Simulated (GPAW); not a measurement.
System: ZrN (space group Fm-3m).

How it was computed, with GPAW 26.7.0: PAW DFT in plane waves, on a grid or in atomic orbitals, no spin polarisation; energies at scaled volumes of the given cell, shape and fractions fixed, counted from the fit's minimum, third-order Birch-Murnaghan fit. All runs: no spin polarisation.

- k mesh: 8×8×8
- occupations: Fermi–Dirac
- smearing width: 0.05 eV
- wave cutoff: 800 eV

Settings that differ: vdW-DF2: potentials GPAW-PAW-data-sets-(gpaw-data-1.2.1); PBE: potentials GPAW-PAW-data-sets-(gpaw-data-1.2.1); BLYP + D3(BJ): potentials PAW-data-sets-made-by gpaw-setup-for-the-functional; OLYP: potentials PAW-data-sets-made-by gpaw-setup-for-the-functional.

Predict the energy against volume, with one curve for each functional. The cases: vdW-DF2; PBE; BLYP + D3(BJ); OLYP.

The fitted equilibrium volumes, smallest first, are BLYP + D3(BJ) 11.770, OLYP 11.953, PBE 12.065, vdW-DF2 12.804 Å³/atom. The fitted bulk moduli, smallest first, are vdW-DF2 218.0, OLYP 249.4, PBE 250.1, BLYP + D3(BJ) 260.2 GPa.

vdW-DF2:
| volume (Å³/atom) | energy (meV/atom) |
| --- | --- |
| 11.44 | 121 |
| 11.68 | 79 |
| 11.92 | 46 |
| 12.17 | 24 |
| 12.41 | 9 |
| 12.65 | 1 |
| 12.90 | 0 |

PBE:
| volume (Å³/atom) | energy (meV/atom) |
| --- | --- |
| 11.44 | 28.04 |
| 11.68 | 10.22 |
| 11.92 | 1.26 |
| 12.17 | 0.64 |
| 12.41 | 7.37 |
| 12.65 | 20.59 |
| 12.90 | 39.76 |

BLYP + D3(BJ):
| volume (Å³/atom) | energy (meV/atom) |
| --- | --- |
| 11.44 | 7.96 |
| 11.68 | 0.81 |
| 11.92 | 1.39 |
| 12.17 | 10.21 |
| 12.41 | 25.87 |
| 12.65 | 47.52 |
| 12.90 | 74.64 |

OLYP:
| volume (Å³/atom) | energy (meV/atom) |
| --- | --- |
| 11.44 | 18.74 |
| 11.68 | 5.07 |
| 11.92 | 0.03 |
| 12.17 | 2.88 |
| 12.41 | 12.77 |
| 12.65 | 28.86 |
| 12.90 | 50.62 |

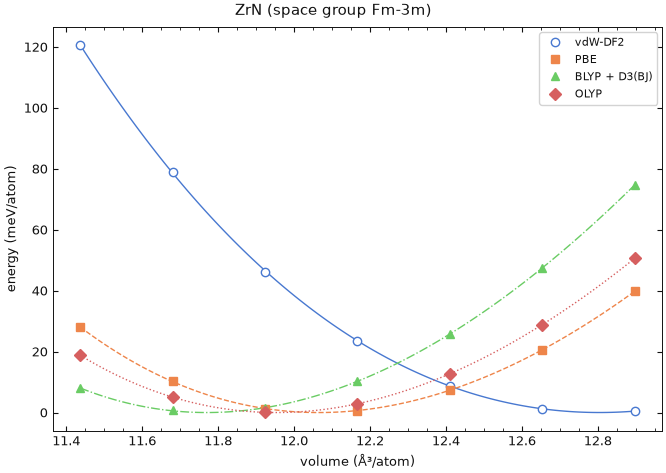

Wall time of the runs with 2 atoms in the input: OLYP equation of state, 57 s; BLYP+D3(BJ) equation of state, 57 s; PBE equation of state, 63 s; vdW-DF2 equation of state, 68 s. They ran on one thread of Intel Xeon 6975P-C (Granite Rapids). The times give a sense of scale, and aren't a controlled comparison. The hosts were shared with other jobs, which can slow a run.
